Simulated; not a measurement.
System: SiO₂, space group P4_2/mnm (No. 136).

Structure:
```yaml
crystal:
  lattice:
    - [4.18541, 0.00000, 0.00000]
    - [0.00000, 4.18541, 0.00000]
    - [0.00000, 0.00000, 2.66874]
  atoms:
    - { symbol: Si, position: [0.50000, 0.50000, 0.50000] }
    - { symbol: Si, position: [0.00000, 0.00000, 0.00000] }
    - { symbol: O, position: [0.69389, 0.69389, 0.00000] }
    - { symbol: O, position: [0.19389, 0.80611, 0.50000] }
    - { symbol: O, position: [0.30611, 0.30611, 0.00000] }
    - { symbol: O, position: [0.80611, 0.19389, 0.50000] }
```

Calculation: one atom of a crystal moved over a plane, all else fixed, by plane-wave density functional theory with PAW datasets, free energies less that of the undisturbed cell. Level: r2SCAN, no spin polarisation.

- wave cutoff: 500 eV
- k mesh: 6×6×8
- occupations: Gaussian
- smearing width: 0.05 eV
- k shift: (0, 0, 0) (mesh steps)
- start: relaxed
- moved atom: 1
- direction 1: (1, 0, 0) (Cartesian unit vector)
- direction 2: (0, 0, 1) (Cartesian unit vector)

What does the calculation give for the map of the energy change over displacement d2 and displacement d1? The grid: displacement d2 −0.45, −0.225, 0, 0.225, 0.45 Å; displacement d1 −0.45, −0.225, 0, 0.225, 0.45 Å.

At the origin the energy is lower than all eight neighbouring grid points, so a minimum lies at or close to the given structure. The energy change is least, 0.00 eV/cell, at displacement d2 of 0 Å and displacement d1 of 0 Å, and largest, 7.86 eV/cell, at displacement d2 of −0.45 Å and displacement d1 of −0.45 Å (and at equivalent points).

Energy change (eV/cell); rows displacement d1 (Å), columns displacement d2 (Å):
|  | −0.45 | −0.225 | 0 | 0.225 | 0.45 |
| --- | --- | --- | --- | --- | --- |
| −0.45 | 7.86 | 4.03 | 3.01 | 4.03 | 7.86 |
| −0.225 | 4.16 | 1.54 | 0.80 | 1.54 | 4.16 |
| 0 | 2.73 | 0.62 | 0.00 | 0.62 | 2.73 |
| 0.225 | 4.16 | 1.54 | 0.80 | 1.54 | 4.16 |
| 0.45 | 7.86 | 4.03 | 3.01 | 4.03 | 7.86 |

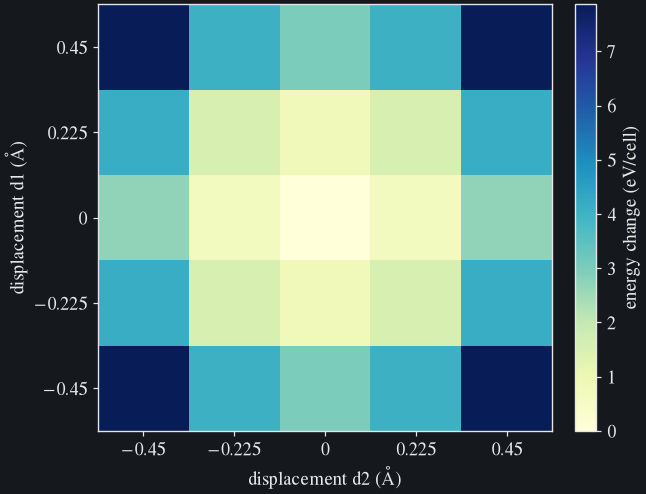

Time and hardware: 9 of the runs behind this (r2SCAN single point; inputs of 6 atoms) needed 4.7 to 26 s of wall time each (median 18 s), on 2 threads of Intel Xeon Platinum 8259CL (Skylake/Cascade Lake) or virtual AMD Turin (Zen 5). Launch command: `dft run input.yaml --threads 2 --pin off --max-ram 5120MiB --backend cpu --events-out ev --progress --plain --runs-dir out`. The hosts were shared, so the times are rough. The program was a development build.
